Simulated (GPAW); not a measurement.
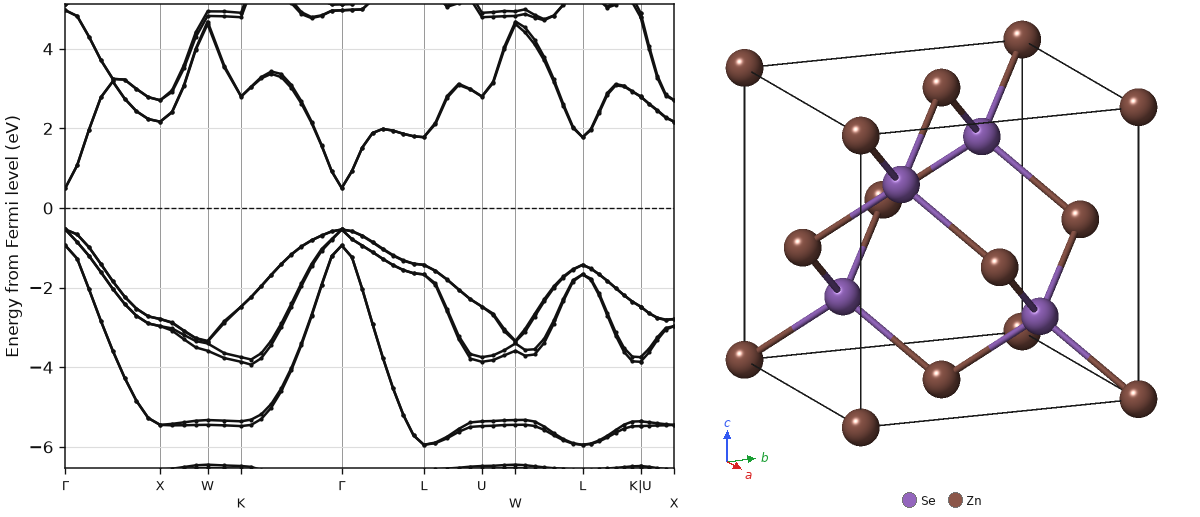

Band structure, beside the structure. Energies are counted from the Fermi level. The path has few k points, so lines between them are rough.

System: zincblende ZnSe, space group F-43m (No. 216), 2 atoms in the primitive cell.

```xyz
2
Lattice="0.0000 2.8338 2.8338 2.8338 0.0000 2.8338 2.8338 2.8338 0.0000" Properties=species:S:1:pos:R:3 pbc="T T T"
Se    4.2507    4.2507    4.2507
Zn    0.0000    0.0000    0.0000
```

Level of theory: PBEsol, PAW data sets generated in the run's folder for this functional, spin-orbit coupling, no magnetisation, 6×6×6 k mesh, 600 eV cutoff, Fermi-Dirac smearing of 0.05 eV; code GPAW.

**Is there a gap? Give its size, its kind and where the band edges lie.**

A semiconductor. The gap along this path is 1.04 eV and direct: both edges lie at Γ.

**How far under the valence-band top at Γ does the next level lie, and what are the degeneracies?**

The valence-band top at Γ is fourfold; a twofold level follows 0.40 eV lower.

**How much do the top valence band and the lowest conduction band disperse along the path?**

The top valence band spans 2.8 eV and the lowest conduction band 4.1 eV.

Spin-orbit coupling was added after a scalar SCF, so levels and gaps hold it while energy, forces, pressure and moments don't. This program's spin-orbit splittings come out too wide for heavy elements. LDA, GGA and most meta-GGA functionals understate gaps.

The PBEsol band structure behind this (2 atoms in its input) took 45 s of wall time on one thread of Intel Xeon Platinum 8259CL (Skylake/Cascade Lake). The host was shared, so the time is rough.
